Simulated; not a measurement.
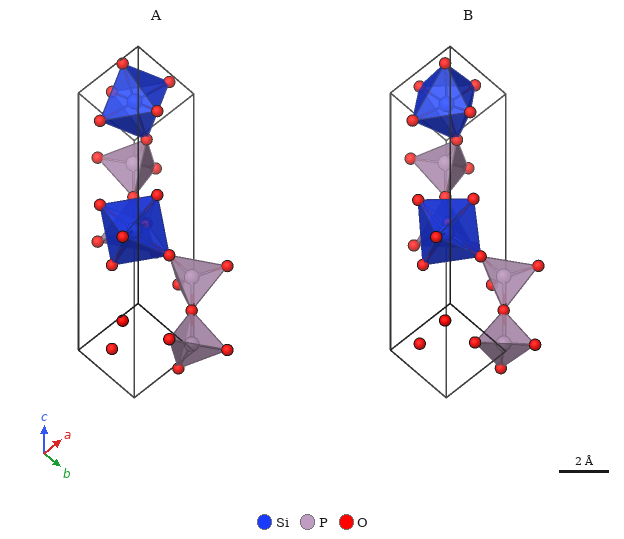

Two geometries of crystalline SiP2O7 (set up in P6_3), drawn at one scale. One is the start of a relaxation, the other its converged end. Style: polyhedral. Shown: the cell of the calculation (origin shifted), from a free direction.

Theory: DFT, PBE, plane-wave PAW, default files, scalar-relativistic. (plane-wave cutoff 420 eV; k-point mesh 6 × 6 × 2; occupations fermi dirac; smearing width 0.02 eV; no spin polarisation; atoms relaxed in a fixed cell; force threshold 0.02 eV/Å; at most 60 steps)

Which one is relaxed?

Answer. Structure A is the relaxed one. The largest moves, 0.43 Å, are those of O atoms. By element the largest moves are O 0.43 Å, Si 0.12 Å, P 0.04 Å. The lattice vectors keep their values. Some distances before and after: O–Si 1.701 → 1.770 Å, O–P 1.476 → 1.524 Å, O–P 1.525 → 1.558 Å, O–P 1.585 → 1.558 Å. Bond angles that change, for instance: Si–O–P 152.3° → 137.4°, O–Si–O 165.2° → 180.0°, O–Si–O 101.8° → 90.7°. The space group (tolerance 0.01 Å) goes from P6_3 (No. 173) to P6_3/m (No. 176). The energy falls by 146 meV per atom in 5 accepted moves (6 points after the start). The largest force component goes from 4.1 to 0.016 eV/Å. 1 step only repeated the SCF at the same geometry.

The run behind this (20 atoms in its input) took 2 min of wall time on one thread of Intel Xeon Platinum 8375C (Ice Lake). Command: `dft run input.yaml --threads 1 --pin off --max-ram 2560MiB --backend cpu --events-out ev --progress --plain --runs-dir out`. The host was shared, so the time is rough. The program was a development build.
